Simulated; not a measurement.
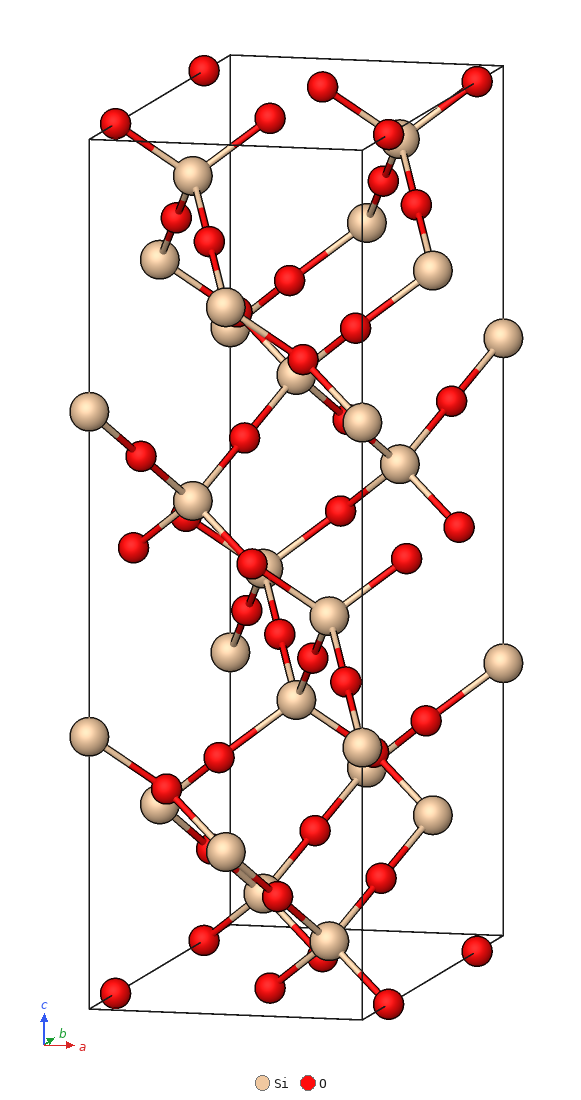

A ball-and-stick rendering, viewed slightly off an axis. The outline marks the conventional unit cell.

SiO2, space group Fddd (No. 70), a = 4.76 Å, b = 9.52 Å, c = 14.86 Å, α = 90.00°, β = 90.00°, γ = 90.00°.

Method used: DFT PBE, scalar-relativistic, plane waves, PAW. It ran with plane-wave cutoff 420 eV, k-points about 0.26 Å⁻¹ apart, Gaussian smearing of 0.01 eV, no spin polarisation.

Q: Is it conducting or gapped at this level?

A: An insulator at this level, with a gap of 5.60 eV on the k-mesh (the true edges may lie between mesh points, so the gap can be somewhat smaller).

Source of the structure: a structure listed in the Materials Project. Earlier steps of the study, as a rule a relaxation of our own, may have changed the cell and positions, so they can lie some per cent off the listed ones. An electronic-structure calculation with the program was run on it.

The PBE single point behind this (12 atoms in its input) took 3.5 min of wall time on 4 threads of Arm Neoverse V1, with a peak memory of 6.1 GiB. The host was shared with other jobs. The program was a development build.
